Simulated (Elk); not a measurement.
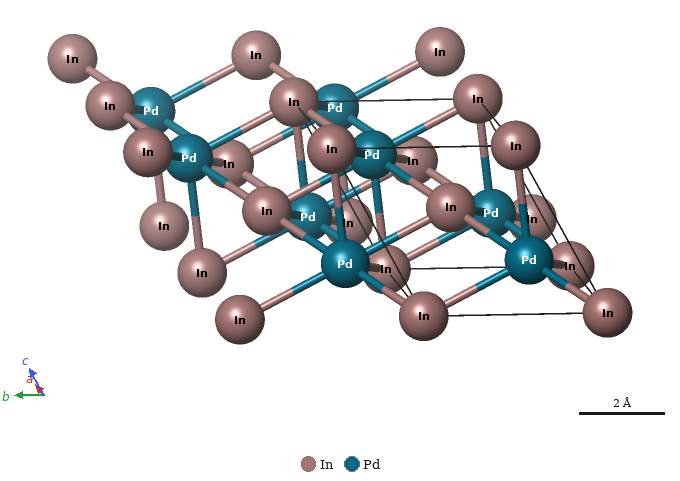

Fig. 1: The structure (ball-and-stick view of the cell of the calculation, repeated 2 × 2 × 1, seen at an oblique angle). Near neighbours in the crystal (not all of them lie inside the picture): In has 8 Pd at 2.83 Å; Pd has 8 In at 2.83 Å.

**Density-of-states calculation, with input and output: InPd**

System: InPd (4 atoms in the cell).
Method: DFT, PBE, all-electron APW+lo, Dirac cores, scalar-relativistic bands, no spin polarisation (Elk 11.2.3 (patched build)).

The structure derives from a Materials Project entry.

**Input file (elk.in)**
```
tasks
  0
  10

xctype
  20

rgkmax
  7.0

gmaxvr
  12.0

lmaxapw
  8

lmaxo
  6

lmaxi
  3

nrmtscf
  1.5

nempty
  10

epspot
  1e-06

epsengy
  1e-05

maxscl
  120

lradstp
  4

swidth
  0.003

sppath
  './'

avec
  0.00000000000 6.18296614553 6.18296614553
  6.18296614553 0.00000000000 6.18296614553
  6.18296614553 6.18296614553 0.00000000000

atoms
  2
  'In.in'
  2
  0.000000000000 0.000000000000 0.000000000000   0.000 0.000 0.000
  0.500000000000 0.500000000000 0.500000000000   0.000 0.000 0.000
  'Pd.in'
  2
  0.250000000000 0.250000000000 0.250000000000   0.000 0.000 0.000
  0.750000000000 0.750000000000 0.750000000000   0.000 0.000 0.000

ngridk
  7 7 7

wplot
  150 100 1
  -0.45 0.75
```

**Species file In.in**
```
 'In'                                       : spsymb
 'indium'                                   : spname
  -49.0000                                  : spzn
   209300.4102                              : spmass
  0.285714E-06    2.5400    54.7600    600    : rminsp, rmt, rmaxsp, nrmt
  16                                        : nstsp
   1   0   1   2.00000  T                   : nsp, lsp, ksp, occsp, spcore
   2   0   1   2.00000  T
   2   1   1   2.00000  T
   2   1   2   4.00000  T
   3   0   1   2.00000  T
   3   1   1   2.00000  T
   3   1   2   4.00000  T
   3   2   2   4.00000  T
   3   2   3   6.00000  T
   4   0   1   2.00000  T
   4   1   1   2.00000  F
   4   1   2   4.00000  F
   4   2   2   4.00000  F
   4   2   3   6.00000  F
   5   0   1   2.00000  F
   5   1   1   1.00000  F
   1                                        : apword
    0.1500   0  F                           : apwe0, apwdm, apwve
   0                                        : nlx
   5                                        : nlorb
   0   2                                    : lorbl, lorbord
    0.1500   0  F                           : lorbe0, lorbdm, lorbve
    0.1500   1  F
   1   2                                    : lorbl, lorbord
    0.1500   0  F                           : lorbe0, lorbdm, lorbve
    0.1500   1  F
   2   2                                    : lorbl, lorbord
    0.1500   0  F                           : lorbe0, lorbdm, lorbve
    0.1500   1  F
   1   2                                    : lorbl, lorbord
    0.1500   0  F                           : lorbe0, lorbdm, lorbve
   -2.7840   0  T
   2   2                                    : lorbl, lorbord
    0.1500   0  F                           : lorbe0, lorbdm, lorbve
   -0.6687   0  T
```

**Species file Pd.in**
```
 'Pd'                                       : spsymb
 'palladium'                                : spname
  -46.0000                                  : spzn
   193991.7927                              : spmass
  0.294884E-06    2.5400    40.2224    500    : rminsp, rmt, rmaxsp, nrmt
  14                                        : nstsp
   1   0   1   2.00000  T                   : nsp, lsp, ksp, occsp, spcore
   2   0   1   2.00000  T
   2   1   1   2.00000  T
   2   1   2   4.00000  T
   3   0   1   2.00000  T
   3   1   1   2.00000  T
   3   1   2   4.00000  T
   3   2   2   4.00000  T
   3   2   3   6.00000  T
   4   0   1   2.00000  F
   4   1   1   2.00000  F
   4   1   2   4.00000  F
   4   2   2   4.00000  F
   4   2   3   6.00000  F
   1                                        : apword
    0.1500   0  F                           : apwe0, apwdm, apwve
   0                                        : nlx
   6                                        : nlorb
   0   2                                    : lorbl, lorbord
    0.1500   0  F                           : lorbe0, lorbdm, lorbve
    0.1500   1  F
   1   2                                    : lorbl, lorbord
    0.1500   0  F                           : lorbe0, lorbdm, lorbve
    0.1500   1  F
   2   2                                    : lorbl, lorbord
    0.1500   0  F                           : lorbe0, lorbdm, lorbve
    0.1500   1  F
   0   2                                    : lorbl, lorbord
    0.1500   0  F                           : lorbe0, lorbdm, lorbve
   -3.1379   0  T
   1   2                                    : lorbl, lorbord
    0.1500   0  F                           : lorbe0, lorbdm, lorbve
   -1.8352   0  T
   2   2                                    : lorbl, lorbord
    0.1500   0  F                           : lorbe0, lorbdm, lorbve
   -0.1522   0  T
```

Machine: 1 thread of AMD EPYC (Zen 3), 32 GiB of memory available, shared host.

Command:
```bash
OMP_NUM_THREADS=1 elk
```

**Standard output**
```
┌─────────────────────────────────┐
│ Elk code version 11.2.3 started │
└─────────────────────────────────┘

Info(readinput): the functional depends on the density's gradient
 twice the muffin-tin radial points are taken where nrmtscf is not given

┌──────────────────┐
│ Current task : 0 │
└──────────────────┘

Warning(gndstate): core states of species 1 leak from the muffin-tin :   0.1805502875E-03

┌───────────────────┐
│ Current task : 10 │
└───────────────────┘

Info(writedos):
 Total density of states written to TDOS.OUT

 Partial density of states written to PDOS_Sss_Aaaaa.OUT
 for all species and atoms

 Spin-quantisation axis :    0.000000000       0.000000000       1.000000000

 Eigenvalues of a random matrix symmetrised with the site
 symmetries in the Yₗₘ basis written to ELMIREP.OUT for all
 species and atoms. Degenerate eigenvalues correspond to
 irreducible representations of each site symmetry group

 Interstitial density of states written to IDOS.OUT

 Fermi energy is at zero in plots

 DOS units are states/Hartree/unit cell

┌──────────────────┐
│ Elk code stopped │
└──────────────────┘
```

**INFO.OUT (set-up, first and last loops)**
```
┌─────────────────────────┐
│ Elk code version 11.2.3 │
└─────────────────────────┘

All units are atomic (Hartree, Bohr, etc.)

┌─────────────────────────────────────────────────┐
│ Ground-state run starting from atomic densities │
└─────────────────────────────────────────────────┘

Lattice vectors :
   0.000000000       6.182966146       6.182966146
   6.182966146       0.000000000       6.182966146
   6.182966146       6.182966146       0.000000000

Reciprocal lattice vectors :
 -0.5081044566      0.5081044566      0.5081044566
  0.5081044566     -0.5081044566      0.5081044566
  0.5081044566      0.5081044566     -0.5081044566

Unit cell volume      :    472.7380956
Brillouin zone volume :   0.5247095924

Muffin-tin inner radius fraction :   0.1000000000E-01

Nuclei treated as point charges

Species : 1 (In)
 parameters loaded from : In.in
 name : indium
 nuclear charge    :   -49.00000000
 electronic charge :    49.00000000
 atomic mass :    209300.4102
 muffin-tin radius :    2.540000000
 number of radial points in muffin-tin :    897
 inner part over the whole radius :   0.9910500573E-02
 number on inner part of muffin-tin    :    645
 approximate nuclear radius :   0.8768807633E-04
 number of mesh points to nuclear radius :    336
 atomic positions (lattice), magnetic fields (Cartesian) :
  1 :   0.00000000  0.00000000  0.00000000    0.00000000  0.00000000  0.00000000
  2 :   0.50000000  0.50000000  0.50000000    0.00000000  0.00000000  0.00000000

Species : 2 (Pd)
 parameters loaded from : Pd.in
 name : palladium
 nuclear charge    :   -46.00000000
 electronic charge :    46.00000000
 atomic mass :    193991.7927
 muffin-tin radius :    2.540000000
 number of radial points in muffin-tin :    749
 inner part over the whole radius :   0.9649510790E-02
 number on inner part of muffin-tin    :    537
 approximate nuclear radius :   0.8586907259E-04
 number of mesh points to nuclear radius :    279
 atomic positions (lattice), magnetic fields (Cartesian) :
  1 :   0.25000000  0.25000000  0.25000000    0.00000000  0.00000000  0.00000000
  2 :  -0.25000000 -0.25000000 -0.25000000    0.00000000  0.00000000  0.00000000

Total number of atoms per unit cell :    4
Total muffin-tin volume :    274.5678927
 ratio of muffin-tin to unit cell volume :   0.5808033988

Spin treatment :
 spin-unpolarised

Number of Bravais lattice symmetries :   48
Number of crystal symmetries         :   96
Crystal has inversion symmetry
Real symmetric eigensolver will be used

k-point grid :      7     7     7
k-point offset :    0.000000000       0.000000000       0.000000000
k-point set is reduced with full crystal symmetry group
Total number of k-points :       20

Muffin-tin radius times maximum |G+k| :    7.000000000
 using average radius
Maximum |G+k| for APW functions       :    2.755905512
Maximum (1/2)|G+k|²                   :    3.797507595
Maximum |G| for potential and density :    12.00000000
Constant for pseudocharge density :    8
 order of it for each species :   15  15
 order of it for pair densities of each species (exact exchange by exxq0 0: 15) :   10  10
Radial integration step length :    4

G-vector grid sizes :     35    35    35
Number of G-vectors :    13803

Maximum angular momentum used for
 APW functions            :    8
 outer part of muffin-tin :    6
 inner part of muffin-tin :    3

Total nuclear charge    :   -190.0000000
Total core charge       :    116.0000000
Total valence charge    :    74.00000000
Total excess charge     :    0.000000000
Total electronic charge :    190.0000000

Effective Wigner radius, rₛ :   0.8406066029

Number of empty states         :     40
Total number of valence states :     78
Total number of core states    :    116

Third-order local-orbitals added for an l without core states : T
Total number of local-orbitals :     70

Exchange-correlation functional :     20     0     0
 Perdew-Burke-Ernzerhof, Phys. Rev. Lett. 77, 3865 (1996)
 gradient requirement :    1
 generalised gradient approximation (GGA)

Smearing type :    3
 Fermi-Dirac
Smearing width :   0.3000000000E-02
Effective electronic temperature (K) :    947.3250744

Mixing type :    3
 Broyden mixing, J. Phys. A: Math. Gen. 17, L317 (1984)

Kohn-Sham potential initialised from atomic data

┌──────────────────────────────┐
│ Self-consistent loop started │
└──────────────────────────────┘

┌─────────────────┐
│ Loop number : 1 │
└─────────────────┘

Energies :
 Fermi                       :     0.21263966245467
 sum of occupied eigenvalues :     -13123.200161583
 electron kinetic            :      22883.371505722
 core electron kinetic       :      22137.934001692
 Coulomb                     :     -44137.417202457
 Coulomb potential           :     -35236.043591795
 nuclear-nuclear             :     -2657.4947489123
 electron-nuclear            :     -47803.213277868
 Hartree                     :      6323.2908243233
 Madelung                    :     -26519.395406559
 xc potential                :     -770.52807551072
 exchange                    :     -596.86277657547
 correlation                 :     -10.239760943621
 electron entropic           :    -0.16788800256341E-02
 total energy                :     -21861.149913134

Charges :
 core                        :    116.0000000
 valence                     :    74.00000000
 interstitial                :    6.346990474
 muffin-tins (core leakage)
  species : 1 (In)
   atom 1                    :    47.53858578     (  0.1875771398E-03)
   atom 2                    :    47.53858578     (  0.1875771398E-03)
  species : 2 (Pd)
   atom 1                    :    44.28791899     ( -0.2350648888E-05)
   atom 2                    :    44.28791899     ( -0.2350648888E-05)
 total in muffin-tins        :    183.6530095
 total calculated charge     :    189.9987437
 total charge                :    190.0000000
 error                       :   0.1256271617E-02

┌─────────────────┐
│ Loop number : 2 │
└─────────────────┘

Energies :
 Fermi                       :     0.21177479539739
 sum of occupied eigenvalues :     -13123.381714755
 electron kinetic            :      22883.927680875
 core electron kinetic       :      22138.102962010
 Coulomb                     :     -44138.182550477
 Coulomb potential           :     -35235.401905566
 nuclear-nuclear             :     -2657.4947489123
 electron-nuclear            :     -47805.443016024
 Hartree                     :      6324.7552144587
 Madelung                    :     -26520.481597694
 xc potential                :     -771.90749006366
 exchange                    :     -596.92301056552
 correlation                 :     -10.239711215102
 electron entropic           :    -0.16043552439266E-02
 total energy                :     -21861.419195738

Charges :
 core                        :    116.0000000
 valence                     :    74.00000000
 interstitial                :    6.310978018
 muffin-tins (core leakage)
  species : 1 (In)
   atom 1                    :    47.52464455     (  0.1875549735E-03)
   atom 2                    :    47.52464455     (  0.1875549735E-03)
  species : 2 (Pd)
   atom 1                    :    44.31986644     ( -0.2350676862E-05)
   atom 2                    :    44.31986644     ( -0.2350676862E-05)
 total in muffin-tins        :    183.6890220
 total calculated charge     :    189.9987442
 total charge                :    190.0000000
 error                       :   0.1255837383E-02

RMS change in Kohn-Sham potential (target) :   0.2989079413     (  0.1000000000E-05)
Absolute change in total energy (target)   :   0.2692826039     (  0.1000000000E-04)

[... loops left out ...]

┌──────────────────┐
│ Loop number : 16 │
└──────────────────┘

Energies :
 Fermi                       :     0.30747953648635
 sum of occupied eigenvalues :     -13108.105387601
 electron kinetic            :      22902.641011274
 core electron kinetic       :      22136.824675204
 Coulomb                     :     -44154.647918005
 Coulomb potential           :     -35216.671124629
 nuclear-nuclear             :     -2657.4947489123
 electron-nuclear            :     -47858.263657335
 Hartree                     :      6361.1104882419
 Madelung                    :     -26546.312355691
 xc potential                :     -794.07527424524
 exchange                    :     -598.40199165820
 correlation                 :     -10.240405848186
 electron entropic           :    -0.70941189010193E-03
 total energy                :     -21860.650013650

Charges :
 core                        :    116.0000000
 valence                     :    74.00000000
 interstitial                :    5.436133441
 muffin-tins (core leakage)
  species : 1 (In)
   atom 1                    :    47.27946733     (  0.1805502904E-03)
   atom 2                    :    47.27946733     (  0.1805502904E-03)
  species : 2 (Pd)
   atom 1                    :    45.00246595     ( -0.2351089876E-05)
   atom 2                    :    45.00246595     ( -0.2351089876E-05)
 total in muffin-tins        :    184.5638666
 total calculated charge     :    189.9987109
 total charge                :    190.0000000
 error                       :   0.1289061365E-02

RMS change in Kohn-Sham potential (target) :   0.4581033113E-07 (  0.1000000000E-05)
Absolute change in total energy (target)   :   0.2840875823E-05 (  0.1000000000E-04)

Convergence targets achieved

┌──────────────────┐
│ Loop number : 17 │
└──────────────────┘

Energies :
 Fermi                       :     0.30747957578484
 sum of occupied eigenvalues :     -13108.105382805
 electron kinetic            :      22902.641016684
 core electron kinetic       :      22136.824677351
 Coulomb                     :     -44154.647919452
 Coulomb potential           :     -35216.671126820
 nuclear-nuclear             :     -2657.4947489123
 electron-nuclear            :     -47858.263658786
 Hartree                     :      6361.1104882463
 Madelung                    :     -26546.312356042
 xc potential                :     -794.07527266940
 exchange                    :     -598.40199165356
 correlation                 :     -10.240405830743
 electron entropic           :    -0.70941229674634E-03
 total energy                :     -21860.650009665

Charges :
 core                        :    116.0000000
 valence                     :    74.00000000
 interstitial                :    5.436133120
 muffin-tins (core leakage)
  species : 1 (In)
   atom 1                    :    47.27946739     (  0.1805502875E-03)
   atom 2                    :    47.27946739     (  0.1805502875E-03)
  species : 2 (Pd)
   atom 1                    :    45.00246605     ( -0.2351090359E-05)
   atom 2                    :    45.00246605     ( -0.2351090359E-05)
 total in muffin-tins        :    184.5638669
 total calculated charge     :    189.9987109
 total charge                :    190.0000000
 error                       :   0.1289062005E-02

┌──────────────────────────────┐
│ Self-consistent loop stopped │
└──────────────────────────────┘

Warning : core states of species 1 leak from the muffin-tin :   0.1805502875E-03

Wrote STATE.OUT
```

**File EVALCORE.OUT**
```
Species :    1 (In), atom :    1
 n =  1, l =  0, k =  1 :   -1018.872983
 n =  2, l =  0, k =  1 :   -152.1290018
 n =  2, l =  1, k =  1 :   -141.8352035
 n =  2, l =  1, k =  2 :   -134.0851682
 n =  3, l =  0, k =  1 :   -28.50105675
 n =  3, l =  1, k =  1 :   -24.34770489
 n =  3, l =  1, k =  2 :   -22.94774414
 n =  3, l =  2, k =  2 :   -15.60443376
 n =  3, l =  2, k =  3 :   -15.31760199
 n =  4, l =  0, k =  1 :   -3.939245959

Species :    1 (In), atom :    2
 n =  1, l =  0, k =  1 :   -1018.872983
 n =  2, l =  0, k =  1 :   -152.1290018
 n =  2, l =  1, k =  1 :   -141.8352035
 n =  2, l =  1, k =  2 :   -134.0851682
 n =  3, l =  0, k =  1 :   -28.50105675
 n =  3, l =  1, k =  1 :   -24.34770489
 n =  3, l =  1, k =  2 :   -22.94774414
 n =  3, l =  2, k =  2 :   -15.60443376
 n =  3, l =  2, k =  3 :   -15.31760199
 n =  4, l =  0, k =  1 :   -3.939245959

Species :    2 (Pd), atom :    1
 n =  1, l =  0, k =  1 :   -887.2844528
 n =  2, l =  0, k =  1 :   -129.2411937
 n =  2, l =  1, k =  1 :   -119.8530479
 n =  2, l =  1, k =  2 :   -113.9949288
 n =  3, l =  0, k =  1 :   -23.03461470
 n =  3, l =  1, k =  1 :   -19.32990370
 n =  3, l =  1, k =  2 :   -18.30870854
 n =  3, l =  2, k =  2 :   -11.75161844
 n =  3, l =  2, k =  3 :   -11.54798034

Species :    2 (Pd), atom :    2
 n =  1, l =  0, k =  1 :   -887.2844528
 n =  2, l =  0, k =  1 :   -129.2411937
 n =  2, l =  1, k =  1 :   -119.8530479
 n =  2, l =  1, k =  2 :   -113.9949288
 n =  3, l =  0, k =  1 :   -23.03461470
 n =  3, l =  1, k =  1 :   -19.32990370
 n =  3, l =  1, k =  2 :   -18.30870854
 n =  3, l =  2, k =  2 :   -11.75161844
 n =  3, l =  2, k =  3 :   -11.54798034
```

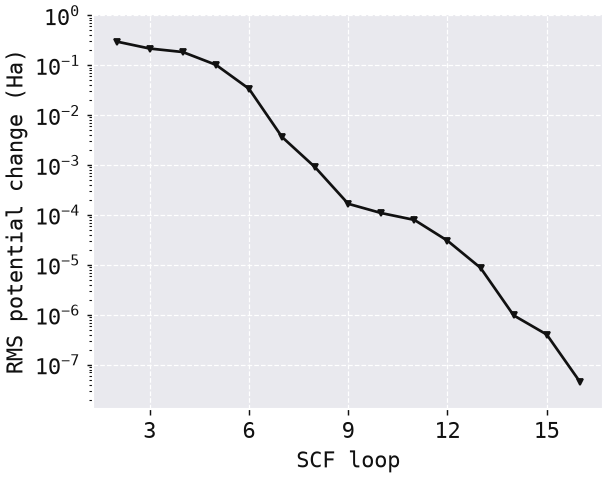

Fig. 2: Convergence of the self-consistent field: RMS potential change against the SCF loop. The residual falls at every step.

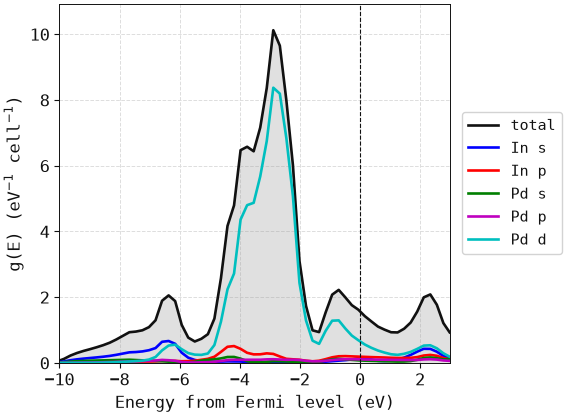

Fig. 3: Density of states (resolved by atom and angular momentum inside the muffin-tin spheres), with energies from the Fermi level.

**Key numbers**

- outcome: converged
- space group (tolerance 0.01 Å): Pm-3m (221)
- total energy: −21860.650010 hartree
- Fermi energy: 0.307480 hartree
- wall time: 71 s
- peak memory: 0.08 GiB

**Remarks**

The program warns: core states of species 1 leak from the muffin-tin.
